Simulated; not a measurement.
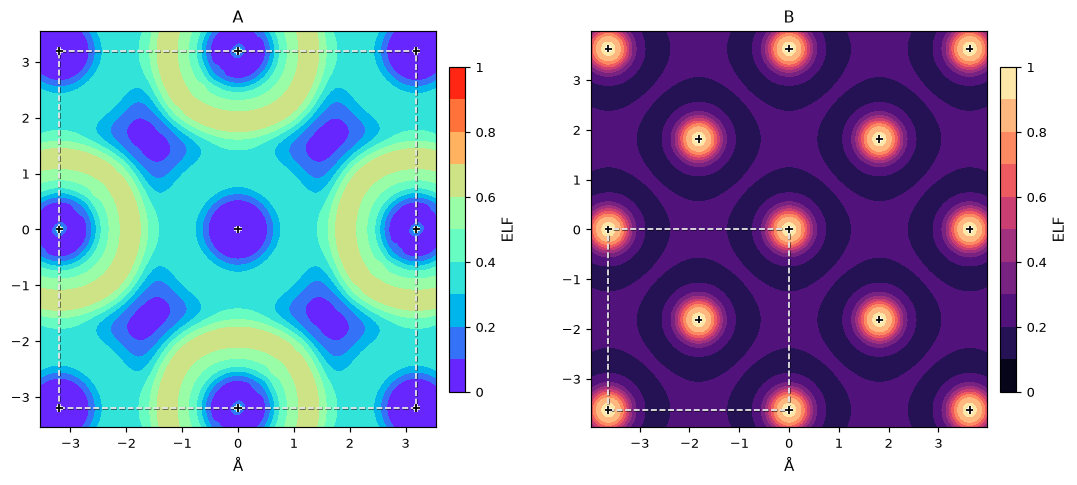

The electron localisation function of 2 systems, each on a plane through atoms (crosses mark nuclei in the plane).

These are results of an electronic-structure code, DFT, PAW plane waves, r2SCAN, not measurements.

System 1: SnTe, the (001) plane of the conventional cell. Space group Fm-3m; built by placing these elements on a known structure type.

```yaml
crystal:
  lattice:
    - [6.39193, 0.00000, 0.00000]
    - [0.00000, 6.39193, 0.00000]
    - [0.00000, 0.00000, 6.39193]
  atoms:
    - { symbol: Sn, position: [0.00000, 0.00000, 0.00000] }
    - { symbol: Sn, position: [0.50000, 0.50000, 0.00000] }
    - { symbol: Sn, position: [0.50000, 0.00000, 0.50000] }
    - { symbol: Sn, position: [0.00000, 0.50000, 0.50000] }
    - { symbol: Te, position: [0.50000, 0.00000, 0.00000] }
    - { symbol: Te, position: [0.00000, 0.50000, 0.00000] }
    - { symbol: Te, position: [0.00000, 0.00000, 0.50000] }
    - { symbol: Te, position: [0.50000, 0.50000, 0.50000] }
```

System 2: Cu, the (010) plane of the conventional cell. Space group Fm-3m; computed pressure about −6 GPa in this cell; the program warned that no starting moments were given; spin-polarised, but the moments vanished.

### Which map belongs to which system?

Panel A is system 1, SnTe: the plane holds Sn and Te. Sn–Te (3.20 Å): the ELF peaks at about 0.65 in the valence shell of Te, 1.3 Å from its nucleus, and drops to about 0.30 between the two atoms. Panel B is system 2, Cu: the plane holds Cu. Cu–Cu (2.57 Å): the ELF is about 0.20 at the midpoint (no localised pair shows between them).

Time and hardware: of two timed runs behind this (inputs of 2 atoms), the shorter needed 21 s of wall time and the longer 67 s, on one thread (processor not recorded). The program was a development build.
